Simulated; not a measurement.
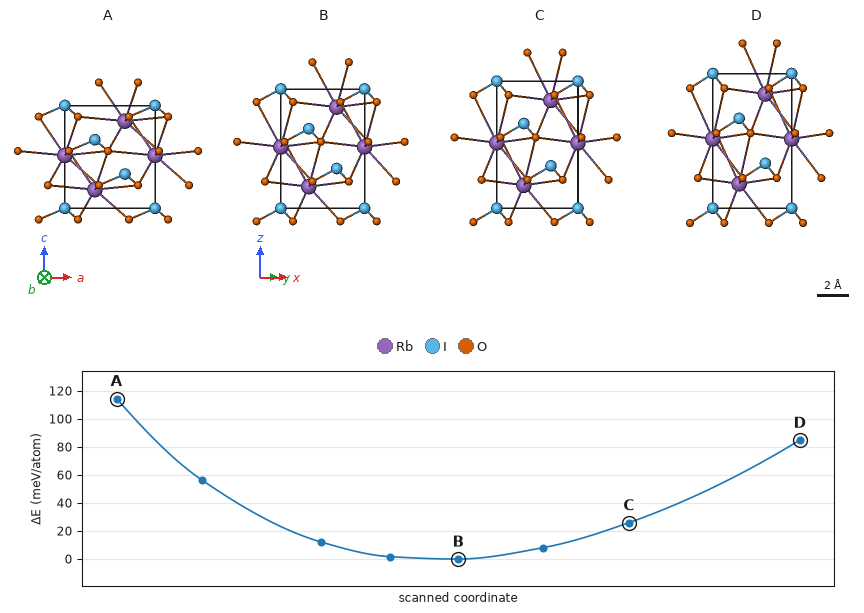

A scan of a crystal of RbIO₃ (R3m) along one coordinate. x, y and z are the Cartesian axes of the input. The picture is a ball-and-stick view of the conventional cell (3 times the calculation's cell), seen along the b axis. Lengths and directions refer to the drawn axes.

Computed with DFT PBEsol, scalar-relativistic, plane waves, PAW. Settings: plane-wave cutoff 420 eV; k-point mesh 6 × 6 × 6; occupations gaussian; smearing width 0.05 eV; no spin polarisation. Energies (free energies at the smearing named) are counted from the cell as listed in its source, which wasn't relaxed.

Which coordinate changes from frame to frame?

Answer. The ratio of the cell's length along z to its lengths across, counted as 1 for the reference, is changed at fixed volume (a c/a path), with the atoms kept at their fractional coordinates. In the frames the relative ratio is 0.80 (A), 1.00 (B), 1.10 (C), 1.20 (D). Of the computed points the lowest is at the relative ratio 1.00, 0.0 meV/atom. The end points stand at 114.6 meV/atom (0.80) and 84.8 meV/atom (1.20). The unrelaxed reference is under a pressure of 0.9 GPa. The distortion keeps the space group R3m. At the relative ratio 0.80 the cell of the drawing goes a 6.375 → 6.868 Å, b 6.375 → 6.868 Å, c 7.866 → 6.779 Å.

Cost: 8 of the runs behind this (PBEsol single point; inputs of 5 atoms) took 2.7 to 4 s of wall time each (median 2.9 s), on one thread (processor not recorded). Launch command: `dft run input.yaml --threads 1 --pin off --max-ram 1228MiB --backend cpu --events-out ev --progress --plain --runs-dir out`. The program was a development build.
